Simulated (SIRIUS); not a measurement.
## Energy of HgS along an even scaling of the cell

System: HgS (2 atoms in the cell).
Method: Kohn-Sham DFT of a periodic cell, PBEsol, gbrv-pbesol-1.5, spin-polarised (SIRIUS 7.12.0).

The 7 runs differ only in the geometry, by an even scaling of the cell at fixed fractional positions. The structure derives from a Materials Project entry.

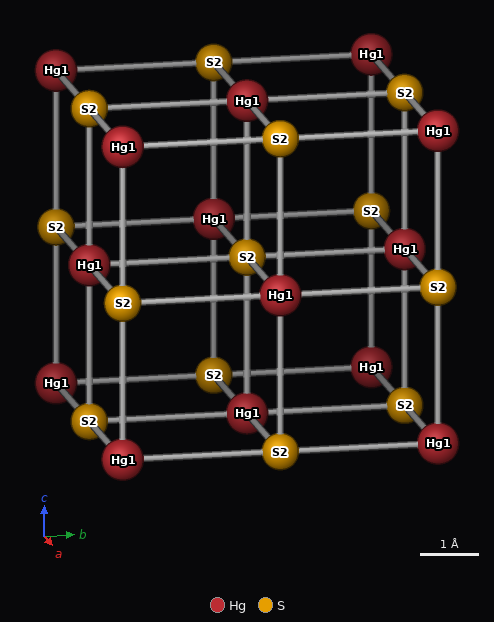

Figure 1. The structure of run 4 (ball-and-stick view of the cell 4 times as large as that of the calculation, set on its symmetry axes, seen slightly off an axis; atoms are numbered from 1 in the order of the input).

**Input of run 4**
```
{
  "control": {
    "processing_unit": "cpu",
    "verbosity": 2,
    "num_bands_to_print": 16,
    "print_forces": true,
    "print_stress": true
  },
  "parameters": {
    "electronic_structure_method": "pseudopotential",
    "xc_functionals": ["XC_GGA_X_PBE_SOL", "XC_GGA_C_PBE_SOL"],
    "gk_cutoff": 6.4,
    "pw_cutoff": 20.0,
    "ngridk": [4, 4, 4],
    "shiftk": [1, 1, 1],
    "smearing": "fermi_dirac",
    "smearing_width": 0.0036749322,
    "num_bands": 16,
    "num_mag_dims": 1,
    "num_dft_iter": 100,
    "energy_tol": 1e-10,
    "density_tol": 1e-06
  },
  "iterative_solver": {
    "type": "davidson",
    "min_tolerance": 1e-10
  },
  "mixer": {
    "type": "anderson",
    "beta": 0.5,
    "max_history": 8
  },
  "settings": {
    "tol_ne": 1e-10,
    "smooth_initial_mag": true
  },
  "unit_cell": {
    "lattice_vectors": [
      [0.0, 5.273781528191, 5.273781528191],
      [5.273781528191, 0.0, 5.273781528191],
      [5.273781528191, 5.273781528191, 0.0]
    ],
    "atom_coordinate_units": "lattice",
    "atom_types": ["Hg", "S"],
    "atom_files": {
      "Hg": "Hg.json",
      "S": "S.json"
    },
    "atoms": {
      "Hg": [
        [0.0, 0.0, 0.0, 0.0, 0.0, 0.5]
      ],
      "S": [
        [0.5, 0.5, 0.5, 0.0, 0.0, 0.0]
      ]
    }
  }
}
```

Command:
```bash
upf_to_json hg_pbesol_v1.uspp.F.UPF
upf_to_json s_pbesol_v1.4.uspp.F.UPF
OMP_NUM_THREADS=1 sirius.scf --input=sirius.json --output=out.json --task=0
```

Lattice vectors (Å) and fractional positions of run 4:
```
   0.000000    2.790765    2.790765
   2.790765    0.000000    2.790765
   2.790765    2.790765    0.000000
Hg  0.000000  0.000000  0.000000
S   0.500000  0.500000  0.500000
```

Run 2 differs from it as follows:
```diff
-      [0.0, 5.273781528191, 5.273781528191],
-      [5.273781528191, 0.0, 5.273781528191],
-      [5.273781528191, 5.273781528191, 0.0]
+      [0.0, 5.202505472793, 5.202505472793],
+      [5.202505472793, 0.0, 5.202505472793],
+      [5.202505472793, 5.202505472793, 0.0]
```

**Results, with one run withheld**

| run | volume per atom (Å³) | free energy per atom, from the lowest run given (meV) | pressure (GPa) |
| --- | --- | --- | --- |
| 1 | 20.431 | 0.00 | −0.51 |
| 2 | 20.866 | ? | ? |
| 3 | 21.301 | 11.18 | −3.49 |
| 4 | 21.736 | 22.33 | −4.71 |
| 5 | 22.170 | 36.56 | −5.77 |
| 6 | 22.605 | 53.49 | −6.70 |
| 7 | 23.040 | 72.77 | −7.50 |

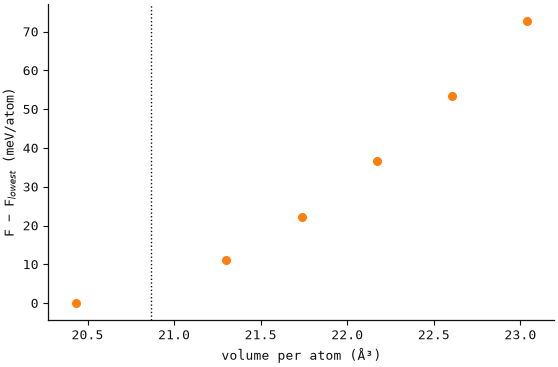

Figure 2. Free energy per atom of the runs given; the dotted line marks run 2.

What should run 2 give?

A cubic polynomial in V^(−2/3) (the Birch–Murnaghan form), fitted to the 6 runs given, misses them by at most 0.01 meV per atom. With x = V^(−2/3) − 0.12794 Å⁻², it reads F = 25.852 − 8001.2 x + 5.941e+05 x² + 3.169e+06 x³ (meV per atom). At run 2 it gives 3.56 meV per atom, and the run itself gives 3.57. The slope of the fit gives a pressure −dF/dV of −2.09 GPa there, and the run prints −2.10 GPa. The fit has no minimum inside this range.

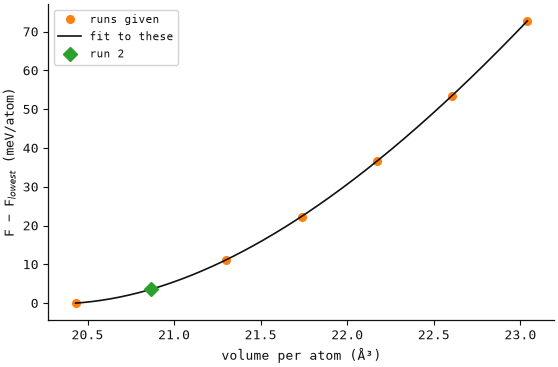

Figure 3. The fit and the withheld run.

**Some lines of the output (run 2)**
```
[...]
[find] Free energy (E-TS)             :     -65.77113212 (Ha),    -131.54226424 (Ry)
[find] Efermi                         :       0.32437844
[find] Total energy                   :     -65.77012028 (Ha),    -131.54024055 (Ry)
[find] Free energy (E-TS)             :     -65.77113213 (Ha),    -131.54226425 (Ry)
[find] Total energy                   :     -65.77012028 (Ha),    -131.54024056 (Ry)
[find] Free energy (E-TS)             :     -65.77113213 (Ha),    -131.54226426 (Ry)
[find] Efermi                         :       0.32437906
[find] Total energy                   :     -65.77012028 (Ha),    -131.54024057 (Ry)
[find] Efermi                         :       0.32437908
[find] Total energy                   :     -65.77012029 (Ha),    -131.54024057 (Ry)
[find] Efermi                         :       0.32437910
[find] Total energy                   :     -65.77012029 (Ha),    -131.54024058 (Ry)
[find] Efermi                         :       0.32437904
[find] Efermi                         :       0.32437903
```

Notes: Settings chosen away from the usual ones: parameters.energy_tol set to 1e-10 (from 1e-08); parameters.shiftk set to [1, 1, 1] (from [0, 0, 0]). The k-point mesh is coarse (a preliminary or cheap run), so energies and forces are approximate. Spin–orbit coupling is left out, which matters for Hg.

Run times: 7 timed runs behind this (PBEsol single point; inputs of 2 atoms) needed 37 to 60 s of wall time each (median 54 s), on one thread of Intel Xeon Platinum 8259CL (Skylake/Cascade Lake). The hosts were shared with other jobs, which can slow a run.
